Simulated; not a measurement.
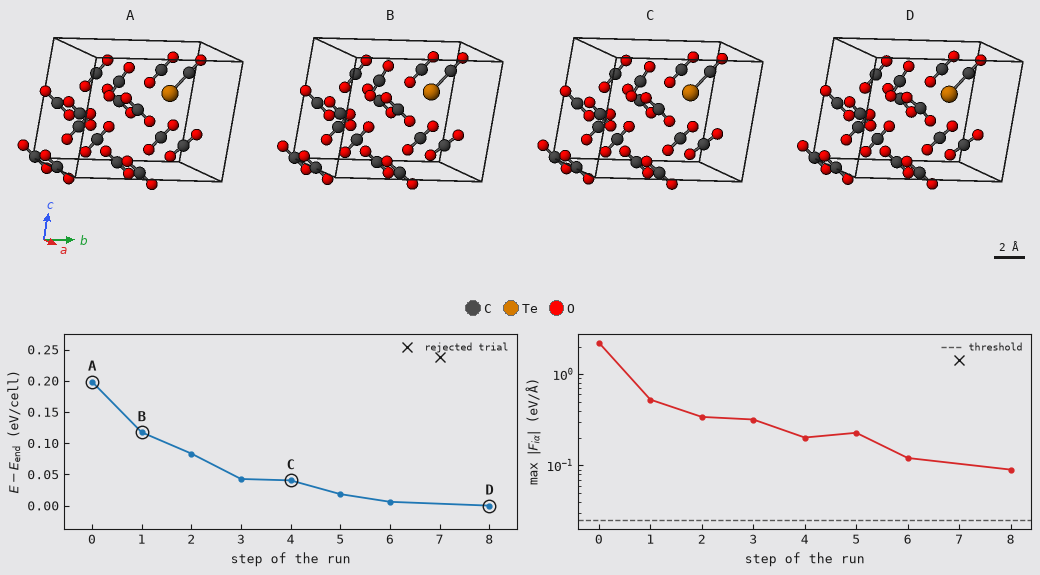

Frames of a relaxation of a defect cell of composition TeC16O31 (cell charge −1), marked on the history of the run. The picture is a ball-and-stick view of the cell of the calculation (origin shifted), seen slightly off an axis.

Case: Te on a O site (f), charge -1, atoms relaxed at the host's cell.

Computed with an electronic-structure code, DFT PBE+D3(BJ), scalar-relativistic, plane waves, PAW. (plane-wave cutoff 420 eV; k-point mesh 2 × 2 × 2; occupations gaussian; smearing width 0.01 eV; collinear spin; atoms relaxed in a fixed cell; force threshold 0.025 eV/Å; at most 45 steps)

**What happens along the run?**

The run was cut off at its time limit before it had confirmed the relaxation, so the last structure need not be the relaxed one. The largest moves, 0.25 Å, are those of C atoms. By element the largest moves are C 0.25 Å, O 0.12 Å, Te 0.07 Å. The lattice vectors keep their values. Near-neighbour distances that change, for instance: C–O 1.167 → 1.207 Å, C–Te 1.913 → 1.943 Å, C–O 1.169 → 1.186 Å. Among the angles between lasting bonds that change: O–C–O 179.2° → 162.7°, O–C–O 179.7° → 176.6°. The energy falls by 0.199 eV per cell of the calculation in 7 accepted moves (8 points after the start). The largest force component goes from 2.2 to 0.09 eV/Å. The line search rejected the trial step at point 7 of the run, counted from 0. From step 0 to 1: an O atom moves most (0.20 Å), energy −81.1 meV per cell of the calculation. From step 1 to 4: O atoms move most (0.11 Å), energy −77.1 meV per cell of the calculation. From step 4 to 8: C atoms move most (0.18 Å), energy −40.4 meV per cell of the calculation.

Limits of the set-up: the cell is charged, on a uniform background, and energies carry no finite-size correction.

Timing: the PBE+D3(BJ) relaxation behind this (48 atoms in its input) was stopped at its time limit after 6 min of wall time on 4 threads of Intel Xeon Platinum 8488C (Sapphire Rapids), with a peak memory of 3.3 GiB. Command: `dft run input.yaml --threads 4 --pin off --max-ram 6144MiB --backend cpu --events-out ev --progress --plain --runs-dir out`. The machine was shared, and the program was a development build.
